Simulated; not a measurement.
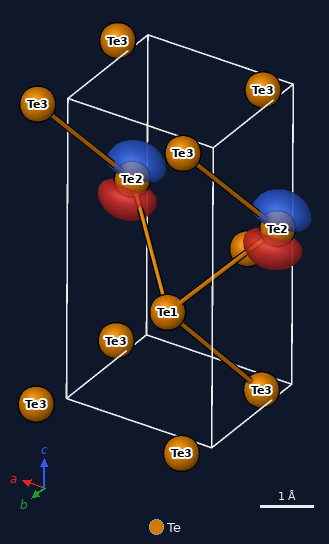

Te: one atom of the 3-atom cell (and its periodic copies) was moved a little. Density after less density before, blue at +0.4 and red at −0.4 e/Å³, seen at an oblique angle; cell a = 4.30 Å, b = 4.38 Å, c = 5.98 Å, α = 90.79°, β = 90.00°, γ = 119.35°. The lobes lie largely inside the PAW sphere, where the density is a smoothed one.

Space group C2/m. No gap opens at this level; semilocal functionals can close small gaps. The cell comes from a database of computed structures, not from a measurement.

Theory: DFT PBE, scalar-relativistic, plane waves, PAW.

### Find the displaced atom and its direction.

Te2 moved towards the blue lobe, upwards in the picture. In the run the shift was 0.05 Å roughly along [0 0 1] in the axes of the cell drawn.

### What restoring force does the calculation give for this move?

The force on it changes by 0.16 eV/Å along the move, against it: a stiffness of about 3.1 eV/Å² for this sublattice shift.

Run times: of two timed runs behind this (inputs of 3 atoms), the shorter took 58 s of wall time and the longer 98 s, on one thread of Arm Neoverse N1. The hosts were shared, and the program was a development build.
